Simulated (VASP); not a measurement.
## Energy of InAs along an even scaling of the cell

System: InAs (4 atoms in the cell).
Method: Kohn-Sham DFT of a periodic cell, PBE, VASP PAW PBE potentials, recommended, no spin polarisation (VASP 6.6.1).

The 7 runs differ only in the geometry, by an even scaling of the cell at fixed fractional positions. The structure derives from a Materials Project entry.

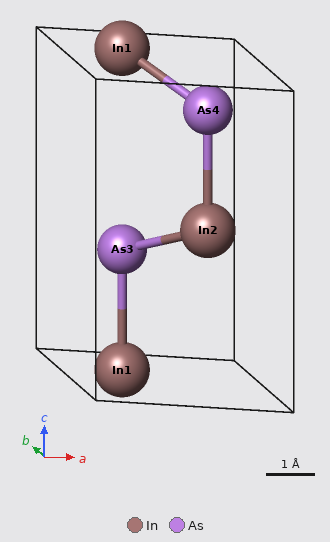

Figure 1. The structure of run 4 (ball-and-stick view of the cell of the calculation, seen slightly off an axis; atoms are numbered from 1 in the order of the input).

### INCAR of run 4
```
SYSTEM = InAs
PREC = Accurate ; ENCUT = 520
EDIFF = 1E-7 ; ISMEAR = -1
SIGMA = 0.05 ; LREAL = .FALSE.
LASPH = .TRUE. ; NELM = 80
ALGO = Normal ; ISIF = 2
LWAVE = .FALSE. ; LCHARG = .FALSE.
GGA = PE ; NBANDS = 26
```

### KPOINTS of run 4
```
regular mesh
0
G
  7 7 4
  0 0 0
```

### POSCAR of run 4
```
InAs
1.0
    4.3113997005      0.0000000000      0.0000000000
   -2.1556998503      3.7337816665      0.0000000000
    0.0000000000      0.0000000000      7.0887855800
In As
2 2
Direct
    0.3333333333      0.6666666667      0.0005881400
    0.6666666667      0.3333333333      0.5005881400
    0.3333333333      0.6666666667      0.3749118600
    0.6666666667      0.3333333333      0.8749118600
```

Command:
```bash
cat potpaw_PBE.64/In_d/POTCAR potpaw_PBE.64/As/POTCAR > POTCAR
mpirun -np 1 vasp_std > vasp.out
```

Lattice vectors (Å) and fractional positions of run 4:
```
   4.311400    0.000000    0.000000
  -2.155700    3.733782    0.000000
   0.000000    0.000000    7.088786
In  0.333333  0.666667  0.000588
In  0.666667  0.333333  0.500588
As  0.333333  0.666667  0.374912
As  0.666667  0.333333  0.874912
```

Run 6 has the same physical settings and fractional positions; its lattice vectors (Å) are:
```
   4.368135    0.000000    0.000000
  -2.184068    3.782916    0.000000
   0.000000    0.000000    7.182070
```

### Results, with one run withheld

| run | volume per atom (Å³) | free energy per atom, from the lowest run given (meV) | pressure (GPa) |
| --- | --- | --- | --- |
| 1 | 26.817 | 47.91 | 6.11 |
| 2 | 27.387 | 28.76 | 4.61 |
| 3 | 27.958 | 14.73 | 3.24 |
| 4 | 28.529 | 5.30 | 2.02 |
| 5 | 29.099 | 0.00 | 0.92 |
| 6 | 29.670 | ? | ? |
| 7 | 30.240 | 0.08 | −0.93 |

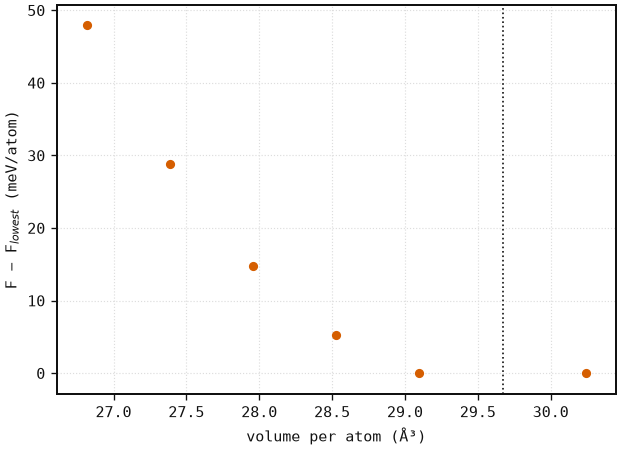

Figure 2. Free energy per atom of the runs given; the dotted line marks run 6.

What should run 6 give?

A cubic polynomial in V^(−2/3) (the Birch–Murnaghan form), fitted to the 6 runs given, misses them by under 0.01 meV per atom. With x = V^(−2/3) − 0.10768 Å⁻², it reads F = 8.5479 + 6196.2 x + 9.5451e+05 x² + 3.0394e+06 x³ (meV per atom). At run 6 it gives −1.61 meV per atom, and the run itself gives −1.60. The slope of the fit gives a pressure −dF/dV of −0.03 GPa there, and the run prints −0.06 GPa. The fit has its minimum at 29.652 Å³ per atom, where V d²F/dV² gives 48.4 GPa. Cell shape and fractional positions are held, so this is the stiffness under even scaling; the relaxed bulk modulus wasn't computed.

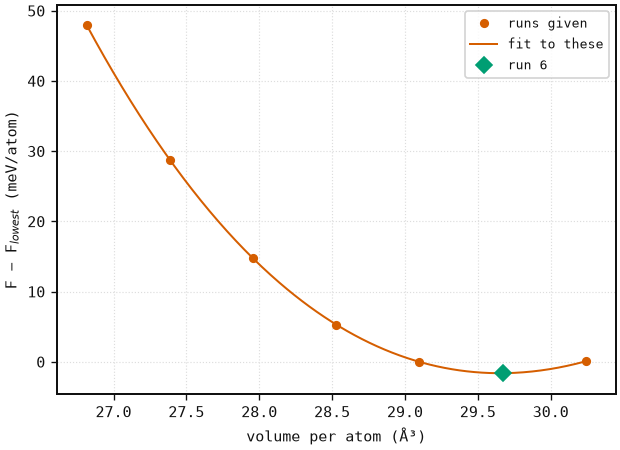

Figure 3. The fit and the withheld run.

### OSZICAR and lines of OUTCAR (run 6)
```
N       E                     dE             d eps       ncg     rms          rms(c)
DAV:   1     0.296503117290E+03    0.29650E+03   -0.16547E+04  1248   0.153E+03
DAV:   2     0.142818537534E+02   -0.28222E+03   -0.27361E+03  1264   0.366E+02
DAV:   3    -0.147592768698E+02   -0.29041E+02   -0.28751E+02  1618   0.131E+02
DAV:   4    -0.158717106953E+02   -0.11124E+01   -0.11093E+01  1454   0.274E+01
DAV:   5    -0.159177219729E+02   -0.46011E-01   -0.46002E-01  1888   0.535E+00    0.588E+00
DAV:   6    -0.154292742042E+02    0.48845E+00   -0.82875E-01  1712   0.118E+01    0.318E+00
DAV:   7    -0.153976157942E+02    0.31658E-01   -0.40243E-01  1900   0.372E+00    0.894E-01
DAV:   8    -0.153978056079E+02   -0.18981E-03   -0.42721E-02  1762   0.232E+00    0.324E-01
DAV:   9    -0.153983775883E+02   -0.57198E-03   -0.43107E-03  1846   0.850E-01    0.146E-01
DAV:  10    -0.153989330601E+02   -0.55547E-03   -0.65251E-04  1312   0.140E-01    0.814E-02
DAV:  11    -0.153991286623E+02   -0.19560E-03   -0.39434E-04  1370   0.158E-01    0.485E-02
DAV:  12    -0.153991244576E+02    0.42047E-05   -0.23308E-05  1646   0.358E-02    0.152E-02
DAV:  13    -0.153991264885E+02   -0.20309E-05   -0.11185E-05  1562   0.152E-02    0.319E-03
DAV:  14    -0.153991270335E+02   -0.54496E-06   -0.22396E-06  1344   0.814E-03    0.687E-03
DAV:  15    -0.153991269498E+02    0.83695E-07   -0.25901E-07  1514   0.344E-03
   1 F= -.15399127E+02 E0= -.15398497E+02  d E =-.125957E-02
[... from OUTCAR:]
  free energy    TOTEN  =       -15.39912695 eV
  energy without entropy =      -15.39786738  energy(sigma->0) =      -15.39849716
 E-fermi :   3.8950     XC(G=0):  -8.7786     alpha+bet : -9.4134
  free  energy   TOTEN  =       -15.3991269498 eV
  energy  without entropy=      -15.3978673776  energy(sigma->0) =      -15.39849716
```

Wall time of the runs with 4 atoms in the input: PBE single point, 60 s; PBE equation of state (6 runs), 57 to 77 s each. They ran on one MPI rank of Intel Xeon Platinum 8559C (Emerald Rapids). The times give a sense of scale, and aren't a controlled comparison. The hosts were shared with other jobs.
